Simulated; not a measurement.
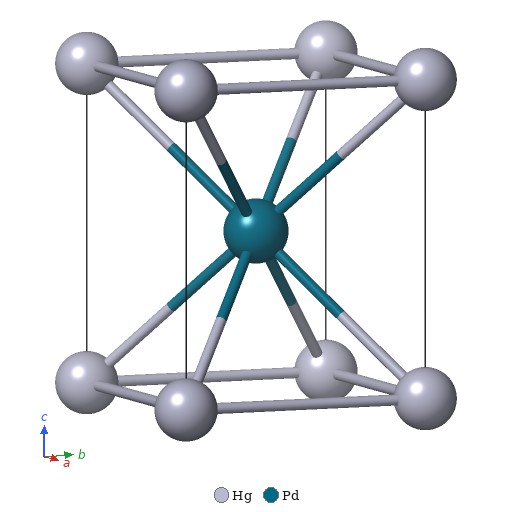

System: HgPd, space group P4/mmm (No. 123). The picture shows the conventional cell.

Structure:
```
CELL_PARAMETERS angstrom
3.04304 0.00000 0.00000
0.00000 3.04304 0.00000
0.00000 0.00000 3.77519
ATOMIC_POSITIONS crystal
Hg 0.00000 0.00000 0.00000
Pd 0.50000 0.50000 0.50000
```

Computed with an electronic-structure code: third-order Birch-Murnaghan fit to density functional energies at scaled volumes of the given relaxed cell, shape and atoms relaxed at each volume; energies count from the fitted minimum; plane waves with PAW datasets, Γ-centred k mesh. Level: r2SCAN, no spin polarisation.

| setting | value |
| --- | --- |
| wave cutoff | 500 eV |
| k mesh | 14×14×12 |
| occupations | Gaussian |
| smearing width | 0.1 eV |

Predict the energy above the minimum and pressure against volume. The volume takes the values 15.382, 15.906, 16.431, 16.955, 17.479, 18.004, 18.528, 19.227 Å³/atom.

A third-order Birch–Murnaghan fit gives V0 = 17.48 Å³/atom, B0 = 129 GPa and B′ = 5.8. The energy above the minimum is 135.9 meV/atom at volume 15.382 Å³/atom and 56.7 meV/atom at 19.227 Å³/atom; the lowest computed point is at volume 17.479 Å³/atom (0.0 meV/atom), and no other minimum shows. The pressure falls from 23.97 GPa at volume 15.382 Å³/atom to −9.26 GPa at 19.227 Å³/atom, and changes sign near 17.48 Å³/atom. The solid is metallic at every point.

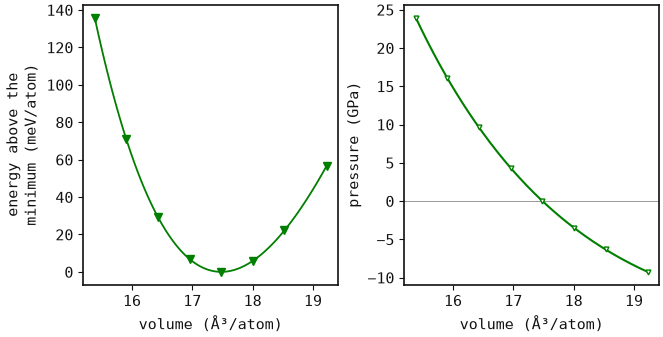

Wall-clock times with 2 atoms in the input, where recorded: r2SCAN fixed-volume relaxation (7 runs), 50 to 59 s each; r2SCAN cell relaxation, 3.2 min. They ran on one thread of Arm Neoverse V1. Launch command: `dft run input.yaml --threads 1 --pin off --max-ram 2560MiB --backend cpu --events-out ev --progress --plain --runs-dir out`. The times give a sense of scale, and aren't a controlled comparison. The hosts were shared with other jobs. The program was a development build.
